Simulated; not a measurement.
# Run report: Co3W, geometry relaxation (part 2 of 2)

Continued. System: Co3W (P6₃/mmc, 8 atoms in the cell). Method: DFT PBEsol, scalar-relativistic, plane waves, PAW, spin-polarised; cutoff 420 eV, 12×12×10 k-mesh, Gaussian smearing of 0.1 eV, collinear spins. The structure derives from an entry of the Crystallography Open Database.

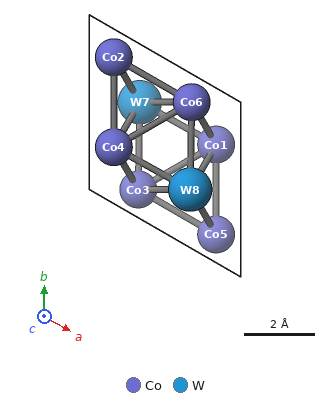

Fig. 1: The geometry at step 3 of the log (ball-and-stick view of the cell of the calculation, along the c axis; atoms are numbered from 1 in the order of the input).

Output, continued:
```
--- Per-component energies (eV) ---
  E_band       = -1346.558498
  E_kinetic    = 3649.954322
  E_local      = -18207.002911  (includes V_loc(G=0)·N_el)
  E_nonlocal   = 2729.258804
  E_hartree    = 7686.539776
  E_xc         = -1486.568404
  E_vxc        = -1717.244243  (∫ρ·V_xc dr)
  E_paw        = -25764.490390  (= ΣΔE_a)
  E_vpaw       = -3174.604828  (= ΣTr[D̂ρ^β])
  E_aug_tail   = 0.000253  (compensation charges beyond the density's cutoff)
  E_ewald      = -19681.434057
  E_core_change = 1.574100  (= ΣΔE_core)
  E_smearing   = -0.029032  (= −TS)
  E_closure    = 0.000000  (closes the sum)
  Σ components = -51072.197539   (vs F -51072.197539, Δ=0.00e0)
--- Forces (eV/Å), atoms counted from 1 ---
  atom   1  Co    -0.00000000    -0.00047361     0.00000000
  atom   2  Co     0.00041016    -0.00023680     0.00000000
  atom   3  Co     0.00041016     0.00023680     0.00000000
  atom   4  Co     0.00000000     0.00047361     0.00000000
  atom   5  Co    -0.00041016     0.00023680     0.00000000
  atom   6  Co    -0.00041016    -0.00023680     0.00000000
  atom   7  W      0.00000000     0.00000000     0.00000000
  atom   8  W     -0.00000000    -0.00000000     0.00000000
  max |Σ_I F_I| component: 3.47e-17 eV/Å
--- Stress (GPa, compression-positive) ---
       -0.003633       0.000000       0.000000
        0.000000      -0.003633       0.000000
        0.000000       0.000000      -0.005377
  P = ⅓ Tr σ = -0.0042 GPa (-0.042 kbar)
--- Band table (eV; the first three rows and the last of 228) ---
  k-point 0 ↑: bands = ["-73.2404", "-73.2042", "-73.2042", "-73.1981", "-73.1836", "-73.1836", "-52.3740", "-52.3693", "-36.7727", "-36.7431", "-36.7183", "-36.7183", "-36.6912", "-36.6912", "-36.6879", "-36.6832", "-36.6832", "-36.6454", "-36.5626", "-36.5626", "-36.5614", "-36.5237", "-36.5137", "-36.5137", "-36.5090", "-36.5090", "-16.6745", "-16.6745", "-16.6222", "-16.6222", "-16.6191", "-16.5688", "12.0940", "15.9976", "16.5046", "16.5046", "16.5257", "16.5257", "16.8013", "16.8013", "17.0055", "17.1000", "17.7831", "19.1019", "19.2993", "19.5777", "19.5777", "19.6720", "19.6720", "19.6878", "19.6878", "19.7027", "19.7027", "19.8440", "20.1034", "20.1383", "20.1383", "20.1573", "20.1573", "20.5718", "20.5769", "20.5769", "21.6067", "21.7412", "21.7730", "21.9547", "22.8481", "22.8481", "23.0437", "23.0437", "23.2270", "23.2270", "23.8984", "23.8984", "25.6757", "25.6757", "26.3540", "26.9657", "27.3786", "27.3786"]
  k-point 1 ↑: bands = ["-73.2393", "-73.2038", "-73.2038", "-73.1992", "-73.1842", "-73.1842", "-52.3739", "-52.3694", "-36.7690", "-36.7431", "-36.7298", "-36.7298", "-36.6963", "-36.6963", "-36.6868", "-36.6680", "-36.6680", "-36.6433", "-36.5635", "-36.5611", "-36.5611", "-36.5285", "-36.5137", "-36.5137", "-36.5092", "-36.5092", "-16.6729", "-16.6729", "-16.6232", "-16.6232", "-16.6193", "-16.5715", "12.2107", "15.9927", "16.2238", "16.2238", "16.5351", "16.5351", "17.0098", "17.0575", "17.1779", "17.1779", "17.9582", "18.8282", "18.9416", "18.9416", "19.3467", "19.6402", "19.6402", "19.7003", "19.7003", "19.7406", "20.0690", "20.0690", "20.1334", "20.1334", "20.4660", "20.4660", "20.5292", "20.5618", "20.6515", "20.6515", "21.5958", "21.6017", "21.6719", "21.7692", "22.8298", "22.8298", "23.0446", "23.0446", "23.2523", "23.2523", "23.7536", "23.7536", "25.5128", "25.5128", "26.2125", "27.1102", "27.3211", "27.3211"]
  k-point 2 ↑: bands = ["-73.2363", "-73.2023", "-73.2023", "-73.2022", "-73.1856", "-73.1856", "-52.3736", "-52.3698", "-36.7598", "-36.7453", "-36.7453", "-36.7430", "-36.7095", "-36.7095", "-36.6822", "-36.6418", "-36.6418", "-36.6374", "-36.5695", "-36.5582", "-36.5582", "-36.5422", "-36.5136", "-36.5136", "-36.5099", "-36.5099", "-16.6685", "-16.6685", "-16.6261", "-16.6261", "-16.6193", "-16.5788", "12.5534", "15.9472", "15.9592", "15.9592", "16.5336", "16.5336", "16.8759", "17.1969", "17.6909", "17.6909", "18.2912", "18.3643", "18.3643", "18.3850", "19.4867", "19.5803", "19.5803", "19.6160", "19.8636", "19.8636", "19.9935", "19.9935", "20.1120", "20.1120", "20.5258", "20.8180", "20.8180", "20.8811", "21.1561", "21.1561", "21.2583", "21.4329", "21.6334", "21.7583", "22.7615", "22.7615", "23.0372", "23.0372", "23.3485", "23.3485", "23.3993", "23.3993", "25.1012", "25.1012", "25.7675", "27.1120", "27.1120", "27.1322"]
  k-point 113 ↓: bands = ["-72.8241", "-72.8241", "-72.8151", "-72.8151", "-72.8069", "-72.8069", "-52.4246", "-52.4246", "-36.3644", "-36.3644", "-36.3558", "-36.3558", "-36.3243", "-36.3243", "-36.2546", "-36.2546", "-36.2128", "-36.2128", "-36.2061", "-36.2061", "-36.2043", "-36.2043", "-36.1869", "-36.1869", "-36.1411", "-36.1411", "-16.7458", "-16.7458", "-16.7284", "-16.7284", "-16.6587", "-16.6587", "16.1130", "16.1130", "16.4165", "16.4165", "16.9871", "16.9871", "17.9542", "17.9542", "18.2025", "18.2025", "18.7403", "18.7403", "18.8059", "18.8059", "18.9403", "18.9403", "19.2711", "19.2711", "19.4429", "19.4429", "19.4517", "19.4517", "19.7097", "19.7097", "20.7312", "20.7312", "20.7552", "20.7552", "20.7738", "20.7738", "20.9325", "20.9325", "21.9327", "21.9327", "22.5133", "22.5133", "22.6366", "22.6366", "23.2170", "23.2170", "23.7519", "23.7519", "24.3746", "24.3746", "24.5627", "24.5627", "29.4969", "29.4969"]
--- Relaxed structure (3 steps of the walk, 3 accepted, 1 SCFs on fresh bases) ---
  F+E_penalty+E_count = -51072.19753938 eV   max|allowed force component| = 4.736e-4 eV/Å   (the final SCF, on the basis selected at the relaxed cell)
  cell:  # Å, volume = 89.1876 Å³
    - [5.04572062466308, -2.885548639512586e-11, 0.0]
    - [-2.52286031230655, 4.369722241371741, 0.0]
    - [0.0, 0.0, 4.045081835136573]
  atoms:
    - { symbol: Co, position: [0.8382398513563443, 0.6764797027126886, 0.25] }
    - { symbol: Co, position: [0.16176014864365573, 0.8382398513563443, 0.7500000000000001] }
    - { symbol: Co, position: [0.32352029728731146, 0.16176014864365576, 0.25] }
    - { symbol: Co, position: [0.16176014864365576, 0.3235202972873115, 0.7500000000000001] }
    - { symbol: Co, position: [0.8382398513563443, 0.16176014864365573, 0.25] }
    - { symbol: Co, position: [0.6764797027126885, 0.8382398513563444, 0.7500000000000001] }
    - { symbol: W, position: [0.3333333333333333, 0.6666666666666667, 0.25] }
    - { symbol: W, position: [0.6666666666666669, 0.3333333333333333, 0.7500000000000001] }
--- Löwdin populations: 8 sites ---
  site symbol       q [e]    m [muB]
     0     Co     16.7715     0.3192
     1     Co     16.7715     0.3192
     2     Co     16.7715     0.3192
     3     Co     16.7715     0.3192
     4     Co     16.7715     0.3192
     5     Co     16.7715     0.3192
     6      W     13.9420    -0.1573
     7      W     13.9420    -0.1573
  spilling = 0.011437 (of n_electrons = 130.000000)
```

File populations.tsv:
```
# site	symbol	l	j	q_up	q_dn
# orbitals = lowdin
# n_electrons = 130.000000
# spilling = 0.011437
0	Co	0_3S	-	0.990193	0.990336
0	Co	0_4S	-	0.429632	0.436221
0	Co	1_3P	-	2.997594	2.997765
0	Co	2_3D	-	4.127975	3.801833
1	Co	0_3S	-	0.990193	0.990336
1	Co	0_4S	-	0.429632	0.436221
1	Co	1_3P	-	2.997594	2.997765
1	Co	2_3D	-	4.127975	3.801833
2	Co	0_3S	-	0.990193	0.990336
2	Co	0_4S	-	0.429632	0.436221
2	Co	1_3P	-	2.997594	2.997765
2	Co	2_3D	-	4.127975	3.801833
3	Co	0_3S	-	0.990193	0.990336
3	Co	0_4S	-	0.429632	0.436221
3	Co	1_3P	-	2.997594	2.997765
3	Co	2_3D	-	4.127975	3.801833
4	Co	0_3S	-	0.990193	0.990336
4	Co	0_4S	-	0.429632	0.436221
4	Co	1_3P	-	2.997594	2.997765
4	Co	2_3D	-	4.127975	3.801833
5	Co	0_3S	-	0.990193	0.990336
5	Co	0_4S	-	0.429632	0.436221
5	Co	1_3P	-	2.997594	2.997765
5	Co	2_3D	-	4.127975	3.801833
6	W	0_5S	-	0.983235	0.983268
6	W	0_6S	-	0.487363	0.497276
6	W	1_5P	-	2.994614	2.994911
6	W	2_5D	-	2.427133	2.574162
7	W	0_5S	-	0.983235	0.983268
7	W	0_6S	-	0.487363	0.497276
7	W	1_5P	-	2.994614	2.994911
7	W	2_5D	-	2.427133	2.574162
```

Trajectory as extended XYZ (Å, eV, eV/Å), 4 frames, from step=1 to step=4:
```
8
Lattice="5.0478 0.0000 0.0000 -2.5239 4.3716 0.0000 0.0000 0.0000 4.0425" Properties=species:S:1:pos:R:3:forces:R:3 step=1 energy=-51072.19746 pressure_GPa=-0.07
Co    2.5239    2.9577    1.0106    0.0000  -0.0071   0.0000
Co   -1.2994    3.6646    3.0319    0.0061  -0.0035   0.0000
Co    1.2245    0.7069    1.0106    0.0061   0.0035   0.0000
Co    0.0000    1.4139    3.0319    0.0000   0.0071   0.0000
Co    3.8234    0.7069    1.0106   -0.0061   0.0035   0.0000
Co    1.2994    3.6646    3.0319   -0.0061  -0.0035   0.0000
W     0.0000    2.9144    1.0106    0.0000   0.0000   0.0000
W     2.5239    1.4572    3.0319    0.0000   0.0000   0.0000
8
Lattice="5.0462 0.0000 0.0000 -2.5231 4.3701 0.0000 0.0000 0.0000 4.0441" Properties=species:S:1:pos:R:3:forces:R:3 step=2 energy=-51072.19757 pressure_GPa=0.01
Co    2.5231    2.9564    1.0110    0.0000  -0.0027   0.0000
Co   -1.2988    3.6633    3.0331    0.0024  -0.0014   0.0000
Co    1.2243    0.7068    1.0110    0.0024   0.0014   0.0000
Co    0.0000    1.4137    3.0331    0.0000   0.0027   0.0000
Co    3.8219    0.7068    1.0110   -0.0024   0.0014   0.0000
Co    1.2988    3.6633    3.0331   -0.0024  -0.0014   0.0000
W     0.0000    2.9134    1.0110    0.0000   0.0000   0.0000
W     2.5231    1.4567    3.0331    0.0000   0.0000   0.0000
8
Lattice="5.0457 0.0000 0.0000 -2.5229 4.3697 0.0000 0.0000 0.0000 4.0451" Properties=species:S:1:pos:R:3:forces:R:3 step=3 energy=-51072.19757 pressure_GPa=-0.00
Co    2.5229    2.9560    1.0113    0.0000  -0.0005   0.0000
Co   -1.2986    3.6629    3.0338    0.0004  -0.0003   0.0000
Co    1.2243    0.7068    1.0113    0.0004   0.0003   0.0000
Co    0.0000    1.4137    3.0338    0.0000   0.0005   0.0000
Co    3.8214    0.7068    1.0113   -0.0004   0.0003   0.0000
Co    1.2986    3.6629    3.0338   -0.0004  -0.0003   0.0000
W     0.0000    2.9131    1.0113    0.0000   0.0000   0.0000
W     2.5229    1.4566    3.0338    0.0000   0.0000   0.0000
8
Lattice="5.0457 0.0000 0.0000 -2.5229 4.3697 0.0000 0.0000 0.0000 4.0451" Properties=species:S:1:pos:R:3:forces:R:3 step=4 energy=-51072.19754 pressure_GPa=-0.00
Co    2.5229    2.9560    1.0113    0.0000  -0.0005   0.0000
Co   -1.2986    3.6629    3.0338    0.0004  -0.0002   0.0000
Co    1.2243    0.7068    1.0113    0.0004   0.0002   0.0000
Co    0.0000    1.4137    3.0338    0.0000   0.0005   0.0000
Co    3.8214    0.7068    1.0113   -0.0004   0.0002   0.0000
Co    1.2986    3.6629    3.0338   -0.0004  -0.0002   0.0000
W     0.0000    2.9131    1.0113    0.0000   0.0000   0.0000
W     2.5229    1.4566    3.0338    0.0000   0.0000   0.0000
```

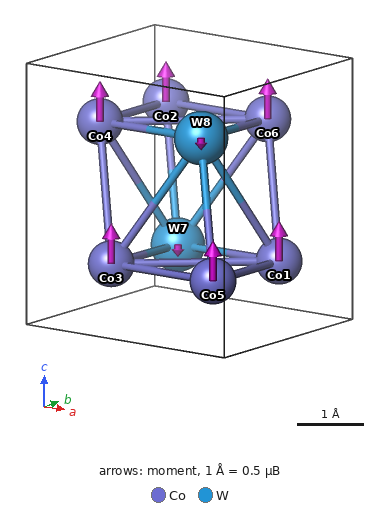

Fig. 2: Magnetic moments of the sites as pink arrows (ball-and-stick view of the cell of the calculation, seen slightly off an axis; atoms are numbered from 1 in the order of the input); small moments hardly show. The run is collinear, so the axis drawn is arbitrary. Site moments: all 6 Co atoms (0.32 μB); W7, W8 (−0.10 μB). They are counted near the atoms and needn't add up to the moment of the cell.

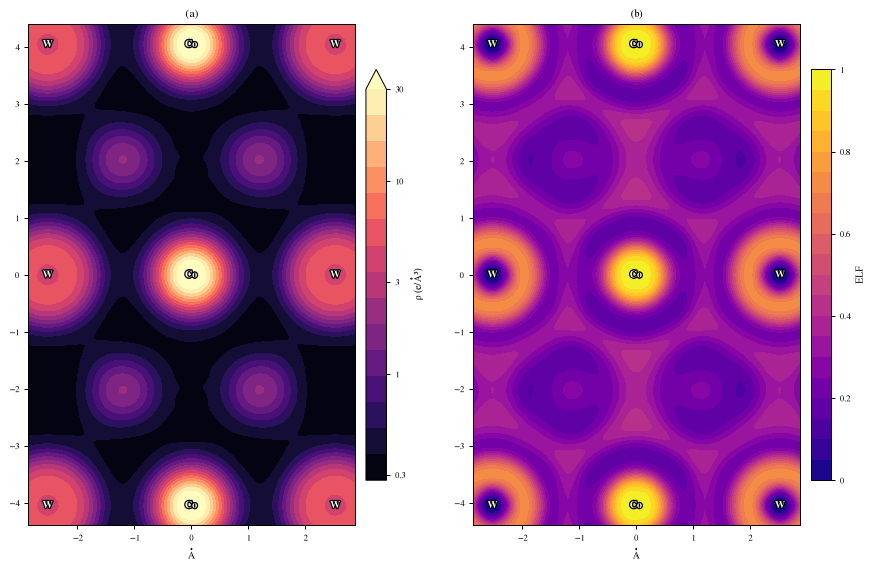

Fig. 3: (a) valence pseudo-density; (b) ELF on the (100) plane of the conventional cell. Atoms in the plane: Co and W. Co–W (2.52 Å): ρ is about 0.43 e/Å³ halfway; the ELF is about 0.30 at the midpoint; no localised pair between them. Away from the nuclei the density in this plane falls to 0.28 e/Å³ at its lowest. The strong features right at Co and W lie inside the PAW spheres (semicore, d or f shells) and say nothing about bonding. The fields are those of the smooth PAW valence density.

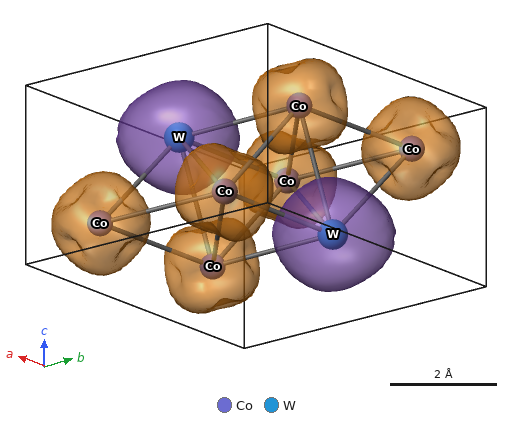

Fig. 4: Isosurfaces of the spin density at +0.01 (orange) and −0.01 e/Å³ (purple), seen at an oblique angle. Sticks mark near contacts. The outline is the cell set on symmetry axes. The cell of the calculation (8 atoms) carries 1.5 μB net.

This output came from the following input.

Input:
```yaml
crystal:
  lattice:
    - [5.0478306793, 0.0, 0.0]
    - [-2.5239153396, 4.3715496023, 0.0]
    - [0.0, 0.0, 4.0425094726]
  atoms:
    - { symbol: Co, position: [0.8382840816, 0.6765681631, 0.25], spin: 0.37 }
    - { symbol: Co, position: [0.1617159184, 0.8382840816, 0.75], spin: 0.37 }
    - { symbol: Co, position: [0.3234318369, 0.1617159184, 0.25], spin: 0.37 }
    - { symbol: Co, position: [0.1617159184, 0.3234318369, 0.75], spin: 0.37 }
    - { symbol: Co, position: [0.8382840816, 0.1617159184, 0.25], spin: 0.37 }
    - { symbol: Co, position: [0.6765681631, 0.8382840816, 0.75], spin: 0.37 }
    - { symbol: W, position: [0.3333333333, 0.6666666667, 0.25], spin: -0.11 }
    - { symbol: W, position: [0.6666666667, 0.3333333333, 0.75], spin: -0.11 }
basis:
  ecutwfc: 420
kpoints:
  mp_grid: { grid: [12, 12, 10] }
hamiltonian:
  xc: pbesol
scf:
  occupations: { method: gaussian, width: 0.1 }
output:
  forces: true
  stress: true
  eigenvalues: true
  populations: true
  write_density: true
  write_potential: true
  elf: true
  volumetric_format: npy
magnetization:
  spin_polarized: true
relax:
  adjacent_minimum: "off"
  f_tol: 0.005
  max_steps: 80
  cell: { stress_tol: 0.05 }
```

Launch command:
```bash
dft run input.yaml --threads 2 --pin off --max-ram 5120MiB --backend cpu --events-out ev --progress --plain --runs-dir out
```

Key numbers:

- outcome: converged
- space group (tolerance 0.01 Å): P6₃/mmc (194)
- electrons treated: 130
- free energy: −51072.1975 eV
- Fermi energy: 21.713 eV
- gap on the k-point mesh: none (metallic)
- net moment of the cell: 1.53 μB
- integrated absolute moment: 2.31 μB
- pressure: 0.00 GPa
- final volume: 89.19 Å³
- largest force (length of the vector) at the end: under 0.001 eV/Å
- final cell: a = 5.046 Å, b = 5.046 Å, c = 4.045 Å, α = 90.00°, β = 90.00°, γ = 120.00°
- hardware: 2 threads of Arm Neoverse V1, 24 GiB of memory available, shared host
- wall time: 5.8 min (CPU time 12 min)
- peak memory: 1.4 GiB

Remarks:

Spin–orbit coupling is left out, which matters for W.
